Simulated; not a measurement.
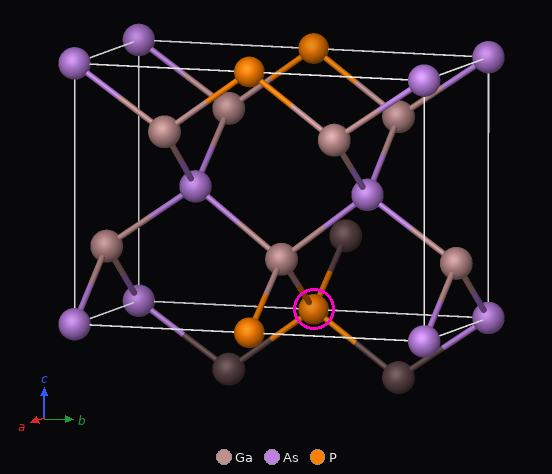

Structure drawing (ball-and-stick), viewed slightly off an axis. The parallelepiped is the conventional unit cell. The neighbours of the ringed atom that lie outside the box are added in fainter colours.

Cell: a = 4.02 Å, b = 8.04 Å, c = 5.68 Å, α = 90.00°, β = 90.00°, γ = 90.00°.

What ratio of elements does the structure have?

Answer. Ga₄As₃P. The cell holds 4 Ga, 3 As, 1 P, counting shared atoms by their share.

Give the element and the coordination of the marked atom.

Answer. It is the only phosphorus atom in the cell, bonded to four Ga in a tetrahedral arrangement at about 2.4 Å.

What is the Hermann-Mauguin symbol of the space group?

Answer. Pmm2 (No. 25).

Give the coordination environment of As.

Answer. Four Ga in a tetrahedral arrangement at about 2.5 Å.

Describe the bonded network.

Answer. The bonds build a three-dimensional framework.

The initial geometry was a structure based on an entry of the Crystallography Open Database. The picture shows the end point of a geometry optimisation with DFT PBE, scalar-relativistic, plane waves, PAW.

Cost: the PBE cell relaxation behind this (8 atoms in its input) needed 4.2 min of wall time on 2 threads of Arm Neoverse V1, with a peak memory of 0.79 GiB. Launch command: `dft run input.yaml --threads 2 --pin off --max-ram 5120MiB --backend cpu --events-out ev --progress --plain --runs-dir out`. The host was shared, and the program was a development build.
